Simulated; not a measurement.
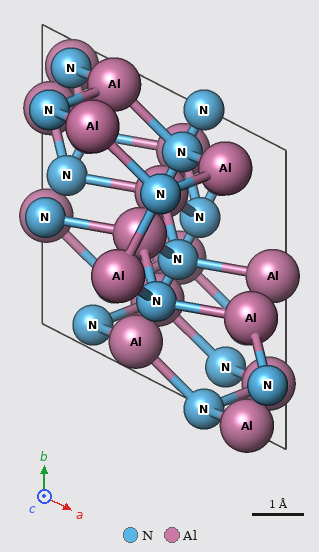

Reference structure: a (1 1 1) slab of AlN as cut from the relaxed bulk. The picture is a ball-and-stick view of the cell of the calculation, outlined in the plane, without the vacuum, seen along the c axis.

Method: DFT PBEsol, scalar-relativistic, plane waves, PAW. (plane-wave cutoff 420 eV; occupations gaussian; no spin polarisation) The k-mesh is chosen for each cell (12×12×6, 6×5×1). Smearing widths differ between the runs.

The variant: The atoms of the slab are relaxed at the bulk's in-plane cell.

### Predict the response.

The surface energy (mean of the two faces) falls from 4.04 to 3.33 J/m². The top spacing, between the AlN and AlN planes, goes from 0.74 to 0.70 Å (−6.2 %), the bottom one (AlN to AlN) from 0.74 to 0.64 Å (−13.7 %). The top plane rumples by 0.08 Å. The lattice vectors keep their values. An Al atom moves most relative to the structure's centre: 0.88 Å at 76° to the normal (−c side). Largest moves by element: Al 0.88 Å, N 0.83 Å. Some distances before and after: Al–N 3.080 → 1.995 to 2.008 Å, Al–Al 3.073 → 2.447 to 2.595 Å, Al–N 1.904 → 1.820 to 2.024 Å, Al–N 1.891 → 1.800 to 1.955 Å. New contacts form: Al–Al (3.07 → 2.45 Å), Al–N (3.08 → 1.99 Å), Al–N (3.08 → 2.01 Å).

Drawn alike, the variant:

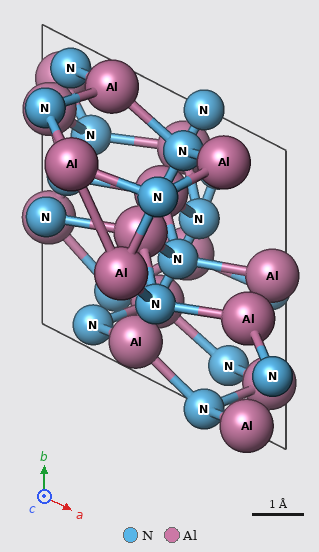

Wall-clock times, where recorded: PBEsol single point (2 runs, 4 to 34 atoms), 5 to 56 s each on 1 to 4 threads; PBEsol relaxation (34 atoms), 9.7 min on 4 threads. They ran on Intel Xeon 6975P-C (Granite Rapids) or Intel Xeon Platinum 8259CL (Skylake/Cascade Lake). The times give a sense of scale, and aren't a controlled comparison. The hosts were shared, and the program was a development build.
